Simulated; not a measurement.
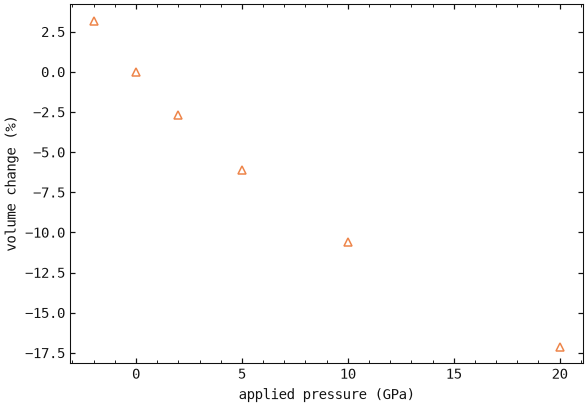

Plotted: volume change against applied pressure.

Calculation: volume, enthalpy and cell of a crystal along a series of hydrostatic pressures at zero temperature, keeping its symmetry; changes are against the given cell; the k mesh follows the cell and the gap; plane waves with PAW datasets, Γ-centred k mesh; energies extrapolated to zero smearing. Level: PBEsol, no spin polarisation.

For which of these solids was it computed?
A. ZnSe₂, Pa-3 (No. 205), 20.2 Å³/atom
B. TiGe₂, Fddd (No. 70), 15.5 Å³/atom
C. HgTe, F-43m (No. 216), 34.5 Å³/atom

A, ZnSe₂: volume change from −17.11 % to 3.19 %. The others give: HgTe, volume change from −30.92 % to 5.62 %; TiGe₂, volume change from −6.63 % to 1.68 %.

For HgTe, limits of the calculation: a crossing between the sampled k points may be missed; the gap is small or closes, and spin-orbit coupling could change it.

For ZnSe₂, limits of the calculation: a crossing between the sampled k points may be missed; the gap is small or closes, and spin-orbit coupling could change it; coarse k mesh; narrow smearing for a metal.

Timing: 18 timed runs behind this (inputs of 2 to 12 atoms) took 14 s to 6.5 min of wall time each (median 63 s), on 1 to 4 threads of various Arm Neoverse and Intel Xeon processors. The hosts were shared, so the times are rough. The program was a development build.
